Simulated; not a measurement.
System: K₂S, space group Fm-3m (No. 225).

Structure:
```
K S
1.0
     0.00000    3.73063    3.73063
     3.73063    0.00000    3.73063
     3.73063    3.73063    0.00000
K S
2 1
Direct
  0.25000 0.25000 0.25000
  0.75000 0.75000 0.75000
  0.00000 0.00000 0.00000
```

How it was computed, with an electronic-structure code: third-order Birch-Murnaghan fit to density functional energies at scaled volumes of the given relaxed cell, shape and atoms relaxed at each volume (as far as symmetry leaves them free); energies count from the fitted minimum; plane waves with PAW datasets, Γ-centred k mesh. Level: PBE, no spin polarisation.

wave cutoff 420 eV; k mesh 6×6×6; occupations Gaussian; smearing width 0.02 eV.

What does the calculation give for the energy above the minimum and pressure against volume? The volume takes the values 30.461, 31.499, 32.537, 33.576, 34.614, 35.653, 36.691, 38.076 Å³/atom.

A third-order Birch–Murnaghan fit gives V0 = 34.64 Å³/atom, B0 = 18.3 GPa and B′ = 4.4. The energy above the minimum is 36.1 meV/atom at volume 30.461 Å³/atom and 16.4 meV/atom at 38.076 Å³/atom; the lowest computed point is at volume 34.614 Å³/atom (0.0 meV/atom), and no other minimum shows. The pressure falls from 3.11 GPa at volume 30.461 Å³/atom to −1.41 GPa at 38.076 Å³/atom, and changes sign near 34.6 Å³/atom.

```
volume (Å³/atom)  energy above the minimum (meV/atom)  pressure (GPa)
          30.461                                 36.1            3.11
          31.499                                 19.2            2.14
          32.537                                  8.1            1.31
          33.576                                  2.0            0.61
          34.614                                  0.0            0.01
          35.653                                  1.6           -0.50
          36.691                                  6.3           -0.93
          38.076                                 16.4           -1.41
```

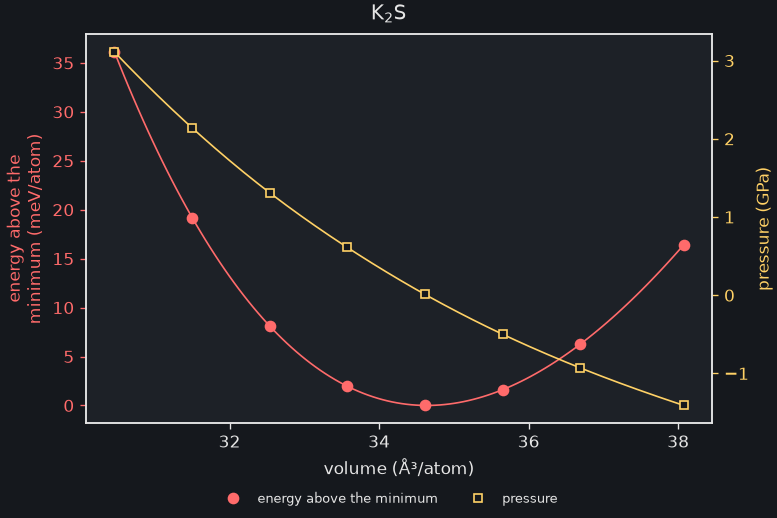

Wall time of the runs with 3 atoms in the input, where recorded: PBE single point (7 runs), 1.2 to 1.5 s each; PBE cell relaxation, 5.7 s. They ran on one thread of Intel Xeon Platinum 8375C (Ice Lake). Launch command: `dft run input.yaml --threads 1 --pin off --max-ram 2560MiB --backend cpu --events-out ev --progress --plain --runs-dir out`. This isn't a like-for-like benchmark. The hosts were shared, so the times are rough. The program was a development build.
